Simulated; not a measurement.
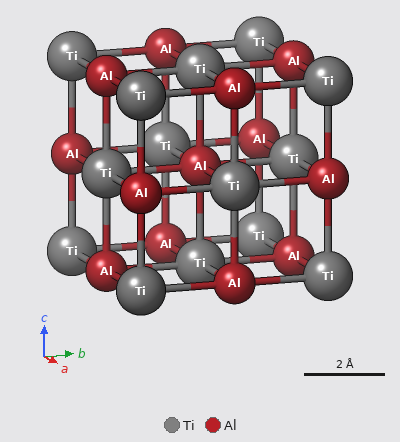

Fig. 1: The structure as given in the input (ball-and-stick view of the cell 4 times as large as that of the calculation, set on its symmetry axes, seen slightly off an axis). An atom can appear more than once, as a periodic image.

Single-point calculation of TiAl

TiAl (Fm-3m, 2 atoms in the cell), computed with DFT PBEsol, scalar-relativistic, plane waves, PAW, no spin polarisation.

The structure derives from a Materials Project entry. It belongs to a series of runs on one base structure; here: ratio of the length along [111] to the lengths across it x 2.0, volume and fractional coordinates fixed.

Input
```yaml
crystal:
  lattice:
    - [3.3642996919, 0.841074923, 0.841074923]
    - [0.841074923, 3.3642996919, 0.841074923]
    - [0.841074923, 0.841074923, 3.3642996919]
  atoms:
    - { symbol: Ti, position: [0.0, 0.0, 0.0] }
    - { symbol: Al, position: [0.5, 0.5, 0.5] }
basis:
  ecutwfc: 420
kpoints:
  mp_grid: { grid: [16, 16, 16] }
hamiltonian:
  xc: pbesol
scf:
  occupations: { method: gaussian, width: 0.15 }
output:
  forces: true
  stress: true
  eigenvalues: true
  write_density: true
  write_potential: true
  elf: true
  volumetric_format: npy
```

Run on 1 thread of AMD EPYC (Zen 5), 32 GiB of memory available, shared host.

Run as:
```bash
dft run input.yaml --threads 1 --pin off --max-ram 2560MiB --backend cpu --events-out ev --progress --plain --runs-dir out
```

Output
```
Engine: dft, x86_64-unknown-linux-gnu
Pseudopotentials: kind: paw
Pseudopotential: Ti, paw, valence charge 12, recommended cutoff 420 eV (normal), Ti.paw
Pseudopotential: Al, paw, valence charge 3, recommended cutoff 420 eV (normal), Al.paw
Functional definition: PBEsol
  exchange = pbesol_x
  correlation = pbesol_c
Crystal: 2 atoms, lattice volume = 32.129 Å³
Basis set: ecut = 420 eV, 609 PW (Γ), exchange–correlation on 48×48×48 points (8 copies of the dense FFT grid, shifted against one another)
Bands: 12, of which v1, the nominal top of the filled ones, is band 8 counted from 1 (7 counted from 0)
Symmetry: 48 space group operations
Space group: Fm-3m (ITA 225), of the structure as read, at distance tolerance 3.2e-5 Å
k-points: 145 of 4096
Non-local potential: Ti, projectors of the file, l = 0: 3, l = 1: 2, l = 2: 3, l = 3: 1
Non-local potential: Al, projectors of the file, l = 0: 2, l = 1: 2, l = 2: 1
PAW form: soft (Blöchl's): semilocal exchange-correlation on the pseudo side does not see the compensation charge
PAW frozen core: Ti, regenerated for the run's functional, and the local potential with it (the file was generated under x = pbe(κ = 0.804, μ = 0.2195149727645171), c = pbe(β = 0.06672455060314922))
PAW frozen core: Al, regenerated for the run's functional, and the local potential with it (the file was generated under x = pbe(κ = 0.804, μ = 0.2195149727645171), c = pbe(β = 0.06672455060314922))
PAW one-centre angular grid: Ti, 590 points (default); XC on 64 Gauss nodes
PAW one-centre angular grid: Al, 110 points (default); XC on 64 Gauss nodes
Initial density: superposition of atomic densities (neutral atoms: chi_scale 0, normalization atom), corrected by the library's trained network
Initial wavefunctions: pseudopotential atomic-orbital guess
Functional: x = pbesol(κ = 0.804, μ = 0.12345679012345678), c = pbesol(β = 0.046)
SCF iter   1: F=—  HF=-2997.802050 eV  |F-HF|=—  |Δ(HF+E_count)|=         —  Δρ=5.19e-3  dr2=6.80e-3  ethr=1.77e-3  ⟨swp⟩=5.0  Hψ=8698  notcnv=0
preconditioner: auto → none  [metal: Δε(μ)=0.015 eV  Ē_g=5.239 eV  σ=0.150 eV  W_gap=0.06  n_scr=8 (ndim 8)  ℏωp=17.3 eV  f_vac=0.000  D(μ)=2.15/eV (n_scr^D=14)  sad-step TF]
SCF iter   2: F=—  HF=-2997.801182 eV  |F-HF|=—  |Δ(HF+E_count)|=   8.68e-4  Δρ=3.30e-3  dr2=3.51e-3  ethr=4.53e-5  ⟨swp⟩=1.0  Hψ=2900  notcnv=0
SCF iter   3: F=—  HF=-2997.800365 eV  |F-HF|=—  |Δ(HF+E_count)|=   8.16e-4  Δρ=4.16e-4  dr2=2.33e-5  ethr=2.34e-5  ⟨swp⟩=2.0  Hψ=2067  notcnv=0
SCF iter   4: F=—  HF=-2997.800341 eV  |F-HF|=—  |Δ(HF+E_count)|=   2.43e-5  Δρ=6.04e-5  dr2=7.38e-7  ethr=1.55e-7  ⟨swp⟩=2.3  Hψ=2385  notcnv=0
iter 5 did not close the SCF: its close was put off for the readings that it lacked (scf_convergence_deferred on its scf_iter line)
SCF iter   5: F=-2997.800341 eV  HF=-2997.800341 eV  |F-HF|=7.09e-10  |Δ(HF+E_count)|=   6.05e-9  Δρ=7.13e-6  dr2=8.68e-9  ethr=4.92e-9  ⟨swp⟩=2.2  Hψ=2270  notcnv=0
SCF iter   6: F=-2997.800341 eV  HF=-2997.800341 eV  |F-HF|=1.91e-11  |Δ(HF+E_count)|=   1.71e-9  Δρ=5.10e-7  dr2=3.64e-11  ethr=5.78e-11  ⟨swp⟩=4.3  Hψ=7913  notcnv=0
SCF 1 converged in 6 iterations: F = -2997.800341 eV  dr2 = 3.64e-11
  greatest PAW one-centre occupation: 0.999 electrons in one spin orbital (limit 2), on the Ti atom at site 0 (counted from 0), in its partial waves of l = 0
SCF converged after 6 iterations
Free energy (F): -2997.800341 eV
Harris-Foulkes:  -2997.800341 eV  (|F-HF|=1.91e-11)
Internal energy: -2997.776295 eV  (E = F + TS)
E sigma→0 (E₀):  -2997.788318 eV
Entropy (-TS):   -0.024046 eV (-12.023 meV/atom)
Fermi energy:    10.579849 eV
--- Per-component energies (eV) ---
  E_band       = -165.273541
  E_kinetic    = 298.965408
  E_local      = -1023.466079  (includes V_loc(G=0)·N_el)
  E_nonlocal   = 23.327173
  E_hartree    = 432.114082
  E_xc         = -137.027637
  E_vxc        = -151.773954  (∫ρ·V_xc dr)
  E_paw        = -1479.092599  (= ΣΔE_a)
  E_vpaw       = -176.554451  (= ΣTr[D̂ρ^β])
  E_aug_tail   = 0.000106  (compensation charges beyond the density's cutoff)
  E_ewald      = -1112.755273
  E_core_change = 0.158523  (= ΣΔE_core)
  E_smearing   = -0.024046  (= −TS)
  E_closure    = 0.000000  (closes the sum)
  Σ components = -2997.800341   (vs F -2997.800341, Δ=0.00e0)
--- Forces (eV/Å), atoms counted from 1 ---
  atom   1  Ti     0.00000000     0.00000000    -0.00000000
  atom   2  Al     0.00000000     0.00000000     0.00000000
  max |Σ_I F_I| component: 1.64e-31 eV/Å
--- Stress (GPa, compression-positive) ---
       11.676575       0.000000      -0.000000
        0.000000      11.676575       0.000000
        0.000000       0.000000      11.676575
  P = ⅓ Tr σ = 11.6766 GPa (116.766 kbar)
--- Band table (eV; the first three rows and the last of 145) ---
  k-point 0: bands = ["-45.4332", "-21.8164", "-21.8164", "-21.8164", "2.2086", "10.9490", "10.9490", "10.9490", "11.4335", "11.4335", "17.1534", "17.1534"]
  k-point 1: bands = ["-45.4328", "-21.8206", "-21.8170", "-21.8170", "2.2840", "10.8581", "10.9715", "10.9715", "11.3912", "11.3912", "16.9330", "17.2634"]
  k-point 2: bands = ["-45.4316", "-21.8327", "-21.8188", "-21.8188", "2.5081", "10.5925", "10.9609", "10.9609", "11.3623", "11.3623", "16.3767", "17.5609"]
  k-point 144: bands = ["-45.4196", "-21.8862", "-21.8862", "-21.8591", "6.6626", "8.6083", "8.6083", "9.9237", "13.1581", "13.3012", "13.4352", "13.4352"]
```

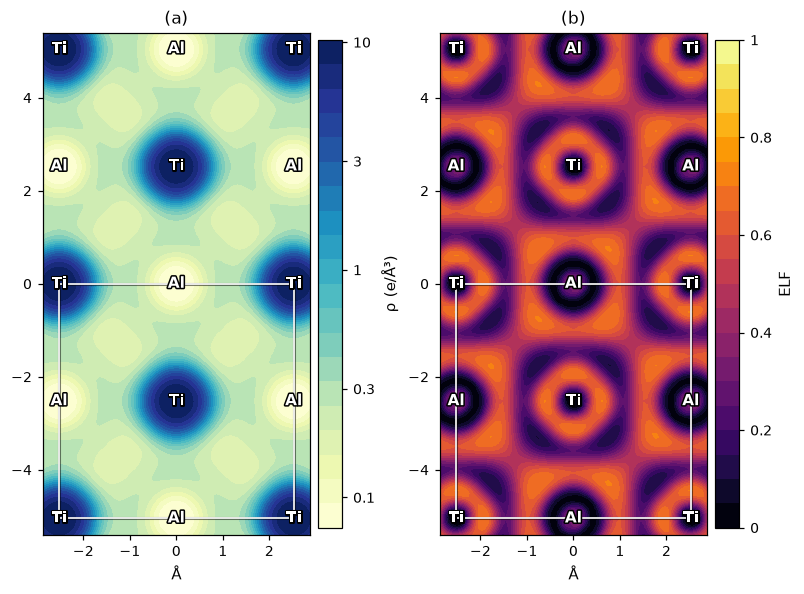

Fig. 2: (a) valence electron density; (b) electron localisation function on the (100) plane of the conventional cell. Atoms in the plane: Ti and Al. Away from the nuclei the density in this plane falls to 0.17 e/Å³ at its lowest. The strong features right at Ti lie inside the PAW spheres (semicore, d or f shells) and say nothing about bonding. The plotted fields are those of the smooth pseudo-waves, so they aren't physical inside the PAW spheres.

Summary

```json
{"quantity": "outcome", "value": "converged"}
{"quantity": "space group (tolerance 0.01 Å)", "value": "Fm-3m (225)"}
{"quantity": "electrons treated", "value": "15"}
{"quantity": "free energy", "value": "−2997.8003 eV"}
{"quantity": "Fermi energy", "value": "10.580 eV"}
{"quantity": "gap on the k-point mesh", "value": "none (metallic)"}
{"quantity": "pressure", "value": "11.68 GPa"}
{"quantity": "largest force (length of the vector)", "value": "under 0.001 eV/Å"}
{"quantity": "wall time", "value": "1.4 s"}
{"quantity": "peak memory", "value": "0.38 GiB"}
```

The cell is under a pressure of 11.7 GPa at this level, so it is not at its volume of zero pressure.
